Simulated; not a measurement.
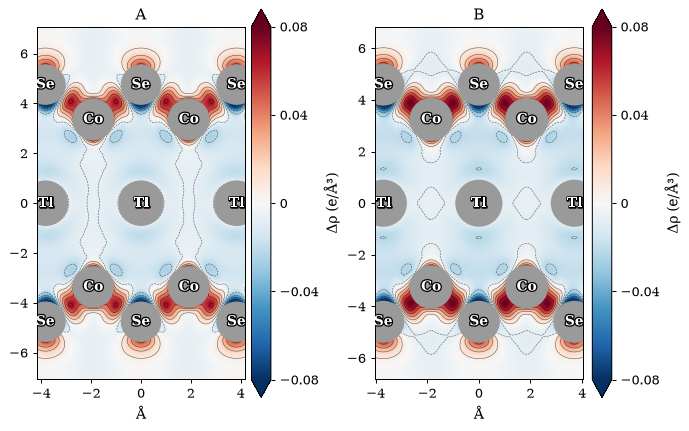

TlCo2Se2: deformation density on the (010) plane of the conventional cell at two volumes, with the same fractional coordinates and one colour scale. Grey discs cover the cores. Panel B has 90 % of the volume of panel A.

Space group I4/mmm; not relaxed (largest force 0.7 eV/Å); spin-polarised.

These are results of DFT PBE, scalar-relativistic, plane waves, PAW, not measurements.

Q: How do bonds, bonding charge and pressure respond to this change of volume?

A: From A to B, Co–Se goes from 2.37 to 2.29 Å, and Δρ at its midpoint from +0.07 to +0.08 e/Å³. The pressure is −0.7 GPa in A and 9.6 GPa in B. Bader charges in A: Tl +0.49, Co +0.33 and Se −0.57 e; in B: Tl +0.47, Co +0.28 and Se −0.51 e. The rearranged charge is 0.13 e an atom in A and 0.13 e in B. The net moment is 1.97 μB a cell in A and 1.62 μB in B. The scaled cell isn't relaxed: forces reach 0.3 eV/Å.

Run times: 110 s (base cell) and 110 s (scaled cell), on 2 threads of Arm Neoverse N1, on a shared host.
